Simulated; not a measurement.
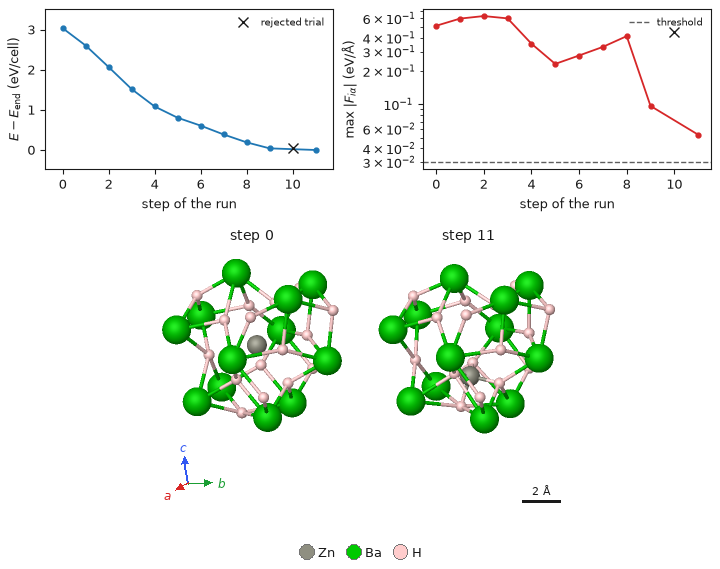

First and last geometry of a relaxation of a defect cell of composition Ba$_{15}$ZnH$_{32}$, with the history of the run. The picture is a ball-and-stick view of the atoms within 5.0 Å of the atom that moves most (axes of the reduced cell (origin shifted)), seen slightly off an axis. Lengths and directions refer to the drawn axes.

Theory: DFT, PBE, plane-wave PAW, default files, scalar-relativistic. Set-up: plane-wave cutoff 420 eV; k-point mesh 3 × 3 × 3; occupations fermi dirac; smearing width 0.01 eV; no spin polarisation; atoms relaxed in a fixed cell; force threshold 0.03 eV/Å; at most 40 steps.

**What do the curves and the structures tell?**

The run was cut off at its time limit before the relaxation converged, so the last structure is only a point on the way. The largest move is that of the Zn atom, 1.72 Å along [1 0 −2]. Largest moves by element: Zn 1.72 Å, H 0.63 Å, Ba 0.31 Å. The cell stays as it was. Among the contacts that change: H–Zn 3.870 → 1.772 Å, Ba–Zn 4.275 → 3.255 Å, H–Zn 2.627 → 1.647 Å, H–Zn 2.652 → 1.702 Å. New near contacts form: H–Zn (2.63 → 1.65 Å), H–Zn (2.65 → 1.70 Å), H–Zn (3.87 → 1.77 Å). Bond angles that change, for instance: Ba–H–Ba 156.5° → 176.3°, Ba–H–Ba 108.2° → 92.1°, Ba–H–Ba 117.0° → 104.6°. Over 10 accepted moves (11 points after the start) the energy falls by 3.035 eV per cell of the calculation. Largest force component: 0.52 eV/Å at the start, 0.053 eV/Å at the end. The line search rejected the trial step at point 10 of the run, counted from 0. The run took 28 min on 1 thread of Intel(R) Xeon(R) Platinum 8259CL CPU @ 2.50GHz (Skylake/Cascade Lake), with other jobs on the host, peak memory 2.1 GiB.

Limits of the set-up: the periodic images lie only 8.4 Å apart, so the values are limited by the cell's size.
